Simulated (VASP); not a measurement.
**A series of single points on CuTe**

System: CuTe (Pmmn, 4 atoms in the cell).
Method: Kohn-Sham DFT of a periodic cell, PBE, VASP PAW PBE potentials, recommended, no spin polarisation (VASP 6.6.1).

The 7 runs differ only in the geometry, by an even scaling of the cell at fixed fractional positions. The structure derives from an entry of the Crystallography Open Database.

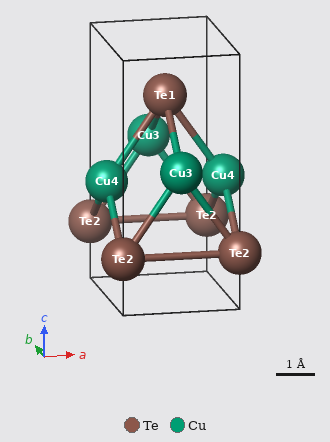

Figure 1. The structure of run 4 (ball-and-stick view of the cell of the calculation, seen slightly off an axis; atoms are numbered from 1 in the order of the input).

**INCAR of run 4**
```
PREC = Accurate ; ENCUT = 520
EDIFF = 1E-7 ; ISMEAR = -1
SIGMA = 0.05 ; LREAL = False
LASPH = True ; NELM = 60
ALGO = Normal ; ISIF = 2
LWAVE = False ; LCHARG = False
GGA = PE ; NBANDS = 25
```

**KPOINTS of run 4**
```
Automatic mesh
0
Gamma
  8 7 4
```

**POSCAR of run 4**
```
CuTe
1.0
    3.1550000000      0.0000000000      0.0000000000
    0.0000000000      4.0920000000      0.0000000000
    0.0000000000      0.0000000000      6.9560000000
Te Cu
2 2
Direct
    0.5000000000      0.5000000000      0.7787000000
    0.0000000000      0.0000000000      0.2213000000
    0.5000000000      0.0000000000      0.5473000000
    0.0000000000      0.5000000000      0.4527000000
```

Command:
```bash
cat potpaw_PBE.64/Te/POTCAR potpaw_PBE.64/Cu/POTCAR > POTCAR
mpirun -np 1 vasp_std > vasp.out
```

Run 5 has the same physical settings and fractional positions; its lattice vectors (Å) are:
```
   3.175895    0.000000    0.000000
   0.000000    4.119100    0.000000
   0.000000    0.000000    7.002068
```

**Results, with one run withheld**

| run | volume per atom (Å³) | free energy per atom, from the lowest run given (meV) | pressure (GPa) |
| --- | --- | --- | --- |
| 1 | 21.104 | 31.78 | 6.51 |
| 2 | 21.553 | 16.20 | 4.57 |
| 3 | 22.002 | 5.80 | 2.83 |
| 4 | 22.451 | 0.00 | 1.27 |
| 5 | 22.900 | ? | ? |
| 6 | 23.349 | 0.23 | −1.33 |
| 7 | 23.798 | 5.42 | −2.41 |

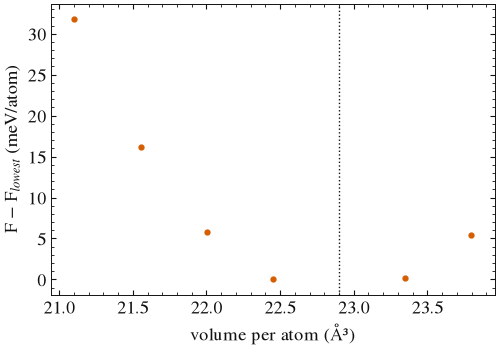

Figure 2. Free energy per atom of the runs given; the dotted line marks run 5.

Estimate the energy of run 5 from the others.

A cubic polynomial in V^(−2/3) (the Birch–Murnaghan form), fitted to the 6 runs given, misses them by under 0.01 meV per atom. With x = V^(−2/3) − 0.12606 Å⁻², it reads F = 1.0051 + 2768.5 x + 7.1012e+05 x² + 2.5782e+06 x³ (meV per atom). At run 5 it gives −1.71 meV per atom, and the run itself gives −1.71. The slope of the fit gives a pressure −dF/dV of −0.07 GPa there, and the run prints −0.11 GPa. The fit has its minimum at 22.877 Å³ per atom, where V d²F/dV² gives 66.6 GPa. Cell shape and fractional positions are held, so this is the stiffness under even scaling; the relaxed bulk modulus wasn't computed and can be far lower in a crystal of layers, chains or molecules like this one.

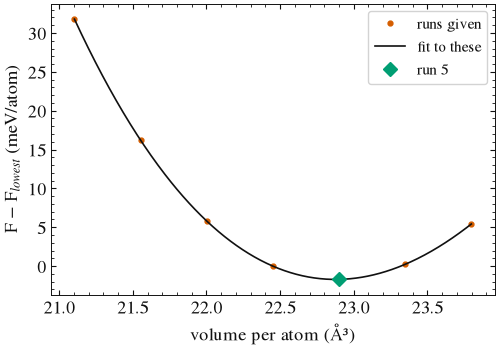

Figure 3. The fit and the withheld run.

**OSZICAR and lines of OUTCAR (run 5)**
```
N       E                     dE             d eps       ncg     rms          rms(c)
DAV:   1     0.233549108224E+03    0.23355E+03   -0.14190E+04  3000   0.155E+03
DAV:   2     0.232762235181E+01   -0.23122E+03   -0.21910E+03  3016   0.306E+02
DAV:   3    -0.148547530671E+02   -0.17182E+02   -0.16529E+02  3915   0.106E+02
DAV:   4    -0.155339696110E+02   -0.67922E+00   -0.67705E+00  4050   0.181E+01
DAV:   5    -0.155612785285E+02   -0.27309E-01   -0.27307E-01  4530   0.359E+00    0.146E+01
DAV:   6    -0.161346679175E+02   -0.57339E+00   -0.24166E+01  3621   0.129E+02    0.110E+01
DAV:   7    -0.140408612757E+02    0.20938E+01   -0.67128E+00  3813   0.749E+01    0.366E+00
DAV:   8    -0.140843947685E+02   -0.43533E-01   -0.96939E-01  4818   0.193E+01    0.216E+00
DAV:   9    -0.140403309525E+02    0.44064E-01   -0.26914E-01  4210   0.130E+01    0.132E+00
DAV:  10    -0.140462785156E+02   -0.59476E-02   -0.28975E-02  3873   0.483E+00    0.967E-01
DAV:  11    -0.140408019442E+02    0.54766E-02   -0.95836E-03  4006   0.315E+00    0.133E-01
DAV:  12    -0.140407862480E+02    0.15696E-04   -0.32610E-03  4819   0.714E-01    0.475E-02
DAV:  13    -0.140408042992E+02   -0.18051E-04   -0.18133E-04  3485   0.786E-02    0.647E-02
DAV:  14    -0.140408056289E+02   -0.13297E-05   -0.48046E-06  4885   0.176E-02    0.804E-02
DAV:  15    -0.140407991657E+02    0.64632E-05   -0.27028E-05  4499   0.739E-02    0.724E-02
DAV:  16    -0.140408324568E+02   -0.33291E-04   -0.87144E-05  3216   0.483E-02    0.237E-01
DAV:  17    -0.140408099511E+02    0.22506E-04   -0.15694E-05  4160   0.559E-02    0.150E-01
DAV:  18    -0.140408007074E+02    0.92437E-05   -0.89408E-06  4523   0.453E-02    0.732E-02
DAV:  19    -0.140407981042E+02    0.26032E-05   -0.28036E-06  4645   0.225E-02    0.277E-02
DAV:  20    -0.140407977334E+02    0.37080E-06   -0.13585E-07  2345   0.278E-03    0.163E-02
DAV:  21    -0.140407973699E+02    0.36352E-06   -0.16054E-07  1835   0.922E-03    0.533E-03
DAV:  22    -0.140407972716E+02    0.98294E-07   -0.10818E-07  1720   0.332E-03
   1 F= -.14040797E+02 E0= -.14034935E+02  d E =-.117240E-01
[... from OUTCAR:]
  free energy    TOTEN  =       -14.04079727 eV
  energy without entropy =      -14.02907328  energy(sigma->0) =      -14.03493528
 E-fermi :   6.2422     XC(G=0): -10.0142     alpha+bet :-11.2883
  free  energy   TOTEN  =       -14.0407972716 eV
  energy  without entropy=      -14.0290732806  energy(sigma->0) =      -14.03493528
```

Wall-clock times with 4 atoms in the input: PBE equation of state (6 runs), 2.3 to 3.5 min each; PBE single point, 2.8 min. They ran on one MPI rank of Intel Xeon Platinum 8259CL (Skylake/Cascade Lake). Each time covers all that its run computed. The hosts were shared, so the times are rough.
